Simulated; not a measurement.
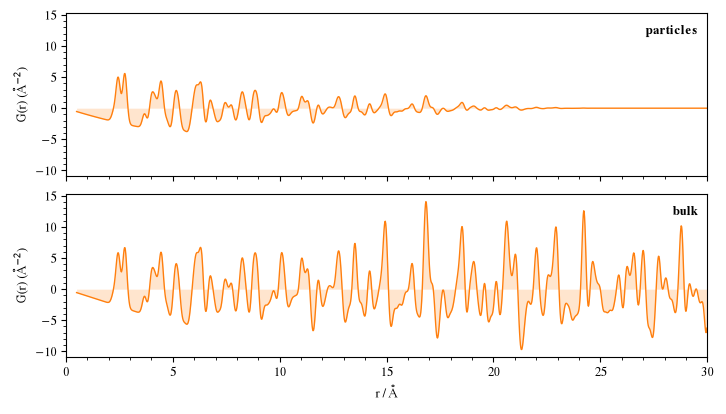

Computed X-ray G(r), with each pair weighted by the product of the atomic numbers (X-ray weights at Q = 0) and a uniform peak width σ = 0.10 Å, for spherical particles of SiNi with the bulk structure: the bulk G(r) is multiplied by the envelope of a sphere of diameter D, 1 − 3r/2D + r³/2D³, with no surface relaxation. The number density is 0.088 atoms per Å³. It is based on the input geometry of an electronic-structure calculation (not necessarily at equilibrium).

How large are the particles?

Answer. About 25 Å (2.5 nm): the signal is half of the bulk amplitude at r ≈ 8.7 Å and vanishes at r = D, fading from view somewhat earlier.

Roughly how many atoms does one particle hold?

Answer. About 720 (number density 0.088 Å⁻³ times πD³/6).

The run behind this (8 atoms in its input) took 14 s of wall time on 2 threads (processor not recorded). The program was a development build.
